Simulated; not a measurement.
Mg₈CO₈ (cell with a defect)

```xyz
17
Lattice="0.0000 3.9770 3.9770 3.9770 0.0000 3.9770 3.9770 3.9770 0.0000" Properties=species:S:1:pos:R:3 pbc="T T T"
Mg    4.0599    4.0616    7.7933
O     2.0233    2.0250    1.8769
Mg    6.0320    6.0337    7.8855
O     3.4990    3.5004    2.4648
Mg    2.1468    4.0617    5.8805
O     4.0866    2.0249    3.9403
Mg    4.0939    5.9231    5.8465
O     6.0442    4.0583    3.8960
Mg    4.0599    2.1489    5.8806
O     2.0233    4.0883    3.9402
Mg    5.9216    4.0956    5.8465
O     4.0565    6.0460    3.8961
Mg    2.1092    2.1109    3.8543
O     4.0446    4.0464    5.8959
Mg    4.0939    4.0957    4.0191
O     6.0443    6.0462    5.8839
C     4.2193    4.2214    1.7437
```

The SCF solution may not be the lowest one; PAW files of the earlier set (soft_1); spin-polarised.

The calculation used an electronic-structure code, DFT PBE-D3(BJ), scalar-relativistic, plane waves, PAW.

> What will maps of the valence pseudo-density, electron localisation function and spin density show?

C–O (1.25 Å): the density is about 3 e/Å³ at the midpoint; the ELF peaks at about 0.85 between the atoms.
Mg–O (1.77 Å): the density is about 0.68 e/Å³ at the midpoint; the ELF peaks at about 0.85 in the valence shell of O, 0.6 Å from its nucleus, and is about 0.35 at the midpoint; a closed-shell, largely ionic contact.
Mg–C (1.92 Å): the density is about 0.55 e/Å³ at the midpoint; the ELF peaks at about 0.90 in the valence shell of C, 0.7 Å from its nucleus, and is about 0.55 at the midpoint.
Mg–O (1.88 Å): the density is about 0.55 e/Å³ at the midpoint; the ELF peaks at about 0.80 in the valence shell of O, 0.6 Å from its nucleus, and is about 0.35 at the midpoint; a largely ionic contact.
The largest spin moments sit on C: +0.3 μB in one cell of 17 atoms, with smaller moments on O (up to +0.27 μB): with much of the spin spread outside that site. The cell of the calculation (17 atoms) carries 2.0 μB of net spin moment.

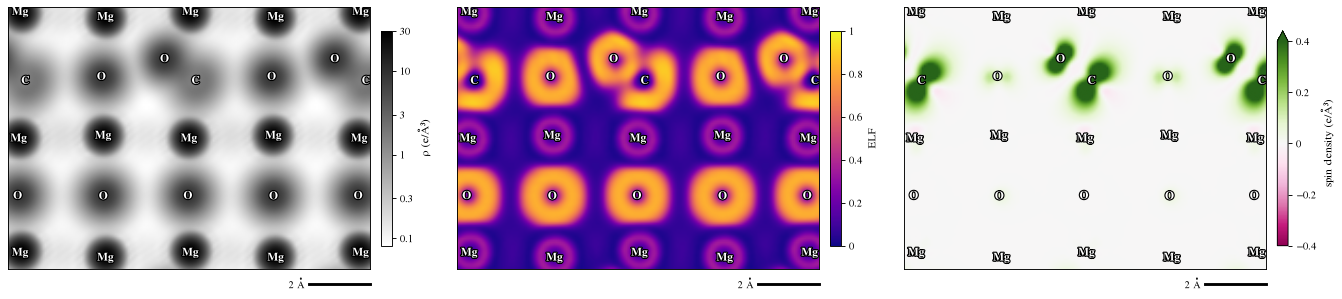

Computed valence pseudo-density, electron localisation function and spin density on the (11̄0) plane of the calculation cell, in this order. 

In a PAW calculation such maps are meaningful between the atoms, not at the nuclei.

The PBE-D3(BJ) relaxation behind this (17 atoms in its input) took 1.8 min of wall time on 2 threads of Arm Neoverse V2, with a peak memory of 0.8 GiB. The command was `dft run input.yaml --threads 2 --pin off --max-ram 5120MiB --backend cpu --events-out ev --progress --plain --runs-dir out`. The host was shared, and the program was a development build.
